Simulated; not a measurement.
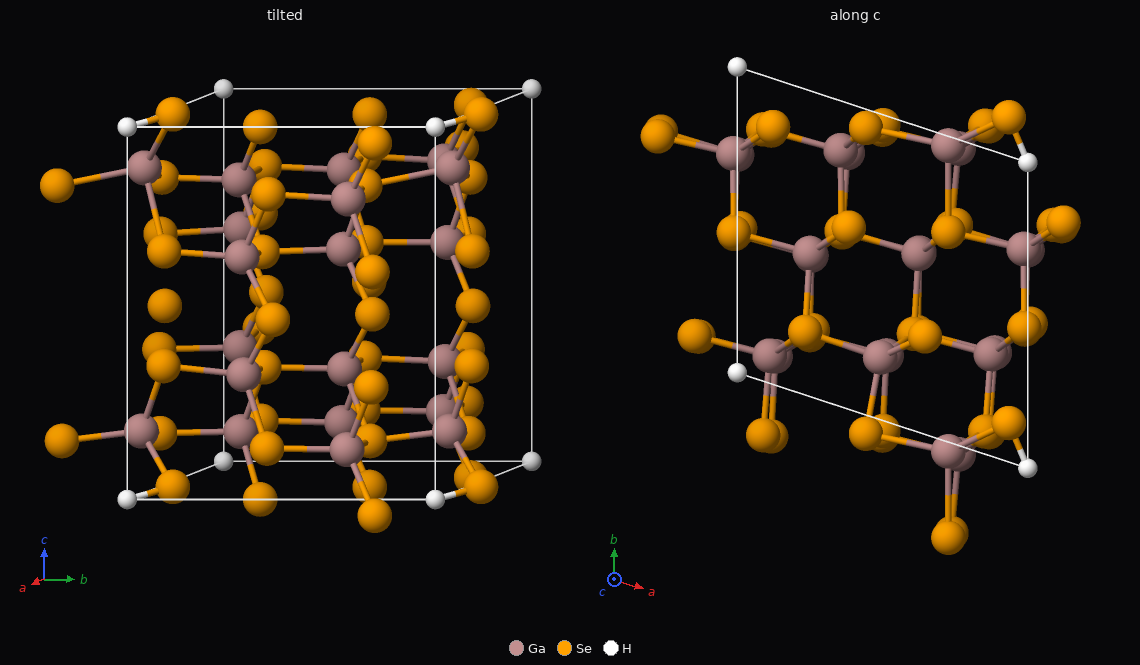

Ball-and-stick drawing of the structure, looking slightly off an axis and along the c axis. The simulation cell is drawn as a box. Some atoms of the next cells are drawn as well.

- The solid is Ga16HSe24.
- No point symmetry survives, so the space group is P1.
- Counting shared atoms by their share gives 16 Ga, 1 H, 24 Se, or 41 atoms.
- Ga is coordinated by four Se. The neighbours of H is one Se.
- The bonds build a three-dimensional framework.

It goes back to a structure listed in the Materials Project, repeated into a supercell with a point defect put in. The atoms were relaxed in a fixed cell with DFT PBEsol, scalar-relativistic, plane waves, PAW.

Timing: the PBEsol relaxation behind this (41 atoms in its input) needed 6.3 min on 4 threads of AMD EPYC 9R45 (Zen 5), with a peak memory of 6 GiB. The host was shared, so the time is rough. The program was a development build.
